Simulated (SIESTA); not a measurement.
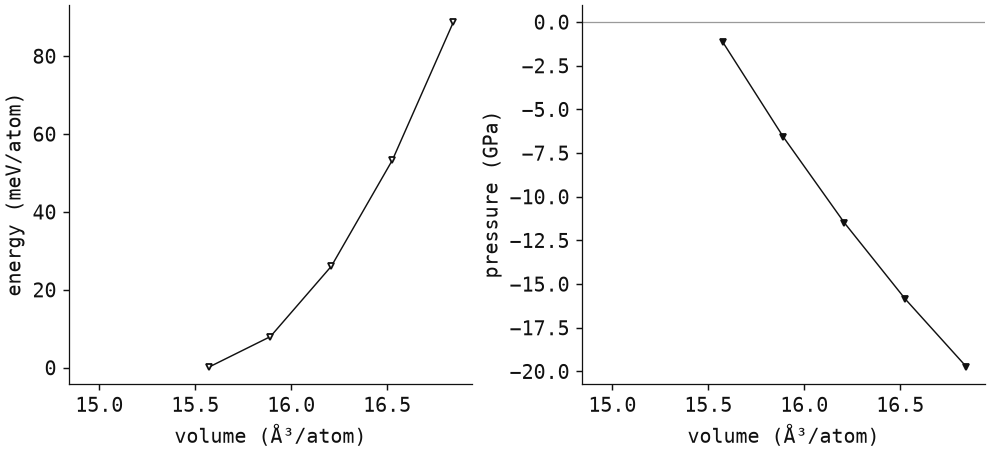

The picture above shows the energy and pressure against volume for Mo, space group Im-3m (No. 229).

Cell as given: a = 2.743 Å, b = 2.743 Å, c = 2.743 Å, α = 109.47°, β = 109.47°, γ = 109.47°; 1 atom.

Calculation (SIESTA 5.4.2): DFT in numerical atomic orbitals with pseudopotentials, no spin polarisation; energies at scaled volumes of the given cell, shape and fractions fixed, counted from the fit's minimum, third-order Birch-Murnaghan fit. Level: PBEsol.

| setting | value |
| --- | --- |
| k mesh | 12×12×12 |
| occupations | Fermi–Dirac |
| smearing width | 0.05 eV |
| potentials | PseudoDojo 0.4 standard, converted to PSML, two zetas on semicore shells |
| program settings | basis DZP, mesh cutoff 800 Ry |

The points at volume 14.94 Å³/atom and 15.26 Å³/atom are left out of the plot. What values does the calculation give there?

```
volume (Å³/atom)  energy (meV/atom)  pressure (GPa)
           14.94              20.05           11.59
           15.26               3.87            4.91
```

Note: mulliken charges mean little with such far-reaching orbitals.

Cost: the PBEsol equation of state behind this needed 6.2 min (wall time) on one thread of Arm Neoverse V1. The host was shared with other jobs.
